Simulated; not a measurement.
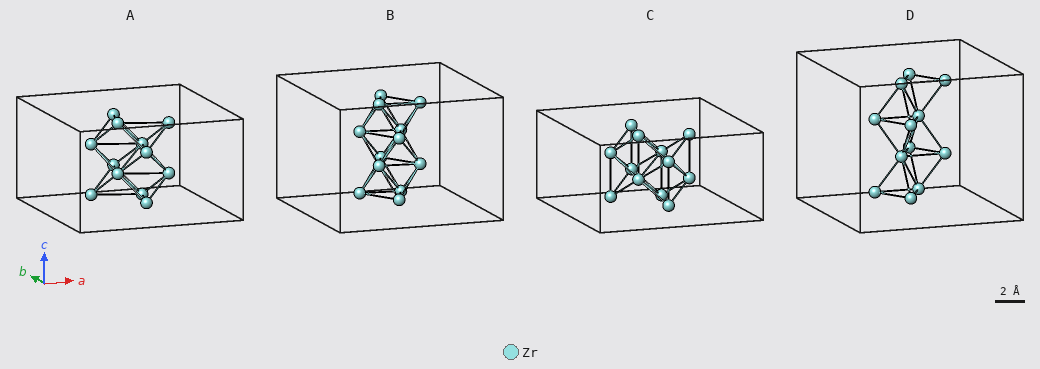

4 geometries from one relaxation of a wire of composition Zr, in shuffled order. A ball-and-stick model of the 2 repeat of the cell, with the vacuum cut short, seen slightly off an axis.

Case: wire along [0 0 1], 6 atoms a period.

Method: DFT PBE, scalar-relativistic, plane waves, PAW. (plane-wave cutoff 420 eV; k-point mesh 1 × 1 × 7; occupations gaussian; smearing width 0.05 eV; no spin polarisation; cell relaxed at fixed a, b, alpha, beta, gamma; force threshold 0.02 eV/Å; at most 45 steps)

Q: Order the frames from highest to lowest energy.

A: D, B, A, C. They are steps 0, 6, 18, 29, at +5.415 eV per cell of the calculation, +1.908 eV per cell of the calculation, +0.572 eV per cell of the calculation relative to the last. Over 24 accepted moves (29 points after the start) the energy falls by 5.415 eV per cell of the calculation. The largest force component goes from 2.7 to 0.013 eV/Å. The line search rejected the trial steps at points 10, 11, 16, 26 of the run, counted from 0. The SCF was repeated once at an unchanged geometry on a basis and grid sized afresh for the cell, which shifted the energy by 1.7 meV per cell of the calculation at most. The largest moves relative to the structure's centre, 1.23 Å, are those of Zr atoms. Along the periodic axis the drawn cell goes c 10.338 → 6.201 Å (−40.0 %). Near-neighbour distances that change, for instance: Zr–Zr 5.169 → 3.100 Å, Zr–Zr 3.233 → 5.028 Å, Zr–Zr 4.540 → 2.853 Å, Zr–Zr 3.233 → 3.568 Å. New near contacts form: Zr–Zr (4.54 → 2.85 Å), Zr–Zr (5.17 → 3.10 Å). Near contacts open: Zr–Zr (3.23 → 5.03 Å). Bond angles that change, for instance: Zr–Zr–Zr 60.9° → 116.5°, Zr–Zr–Zr 108.3° → 60.5°, Zr–Zr–Zr 108.3° → 63.3°. The run took 2.2 min on 4 threads of Intel(R) Xeon(R) 6975P-C (Granite Rapids), on a shared host, peak memory 1.5 GiB.

Limits of the set-up: the k-point mesh may be coarse for a cell with partly filled bands.
